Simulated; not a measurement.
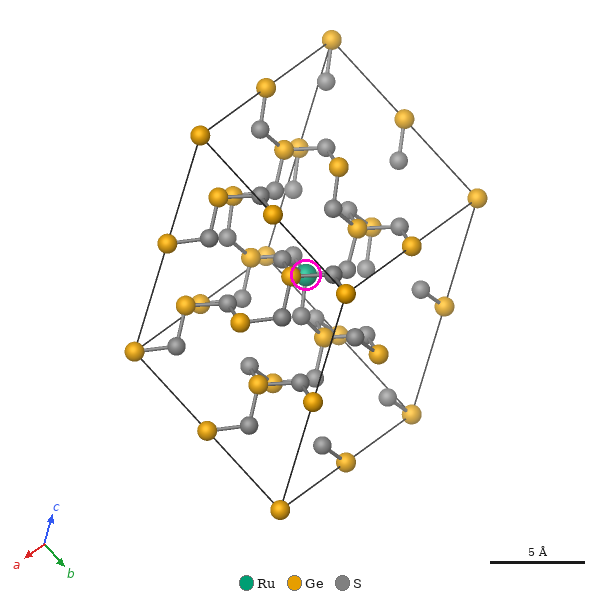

Ball-and-stick drawing of the structure, looking from a general direction. The edges of the supercell are marked. The host is GeS$_{2}$, in a cell of 48 sites, and the cell is neutral. A ring marks the defect's site.

### Spot the defect.

Ruthenium on a germanium site (a substitutional impurity). It is bonded to four S in a distorted tetrahedral arrangement at about 2.2 Å.

Setup: DFT PBE, scalar-relativistic, plane waves, PAW; a cutoff energy of 420 eV, k-grid 2×2×2, Gaussian smearing of 0.01 eV, collinear spins.

### Does the calculation give a net moment?

No net moment in this solution.

The atoms were relaxed in the host's cell with DFT PBE, scalar-relativistic, plane waves, PAW.

Time and hardware: the PBE relaxation behind this (48 atoms in its input) took 13 min of wall time on 4 threads of Arm Neoverse N1, with a peak memory of 6.3 GiB. The machine was shared, so the time is rough. The program was a development build.
